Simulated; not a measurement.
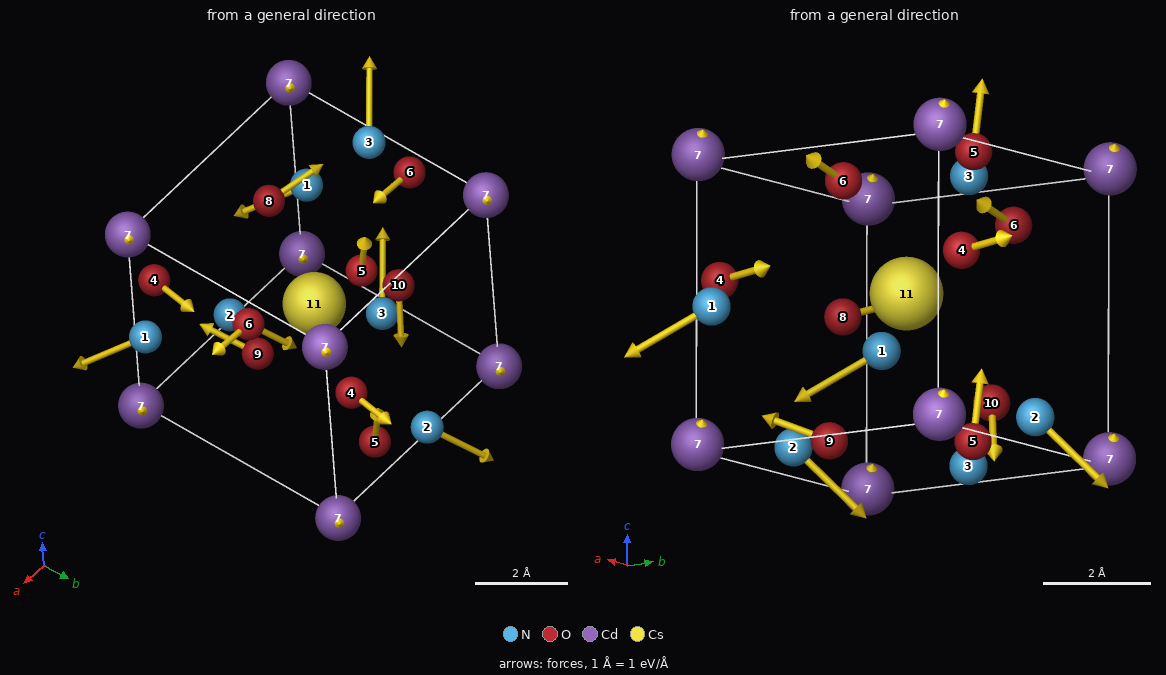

Crystal structure, spheres-only style, seen from two general directions. The outline marks the simulation cell. The arrows are the computed forces on the atoms.

System: CsCdN$_{3}$O$_{6}$. Run with an electronic-structure code, DFT, PAW plane waves, PBE and these settings: plane-wave cutoff 420 eV, a 6×6×6 sampling of the Brillouin zone, Fermi-Dirac smearing of 0.1 eV, no spin polarisation.

Question: Is the structure at a minimum of the energy?

Answer: No. The atoms still feel forces of up to about 1.6 eV/Å, far above a usual threshold of 0.01 to 0.03 eV/Å.

Question: Which atom carries the strongest force?

Answer: All N atoms, about 1.6 eV/Å.

Shown is a structure as deposited in the Crystallography Open Database, scaled to 104.9 % of the listed volume, as it stood before any relaxation. It was run through an electronic-structure code as a DFT input.

Cost: the run behind this (11 atoms in its input) needed 3.2 min of wall time on one thread of Arm Neoverse V1, with a peak memory of 0.67 GiB. The host was shared, and the program was a development build.
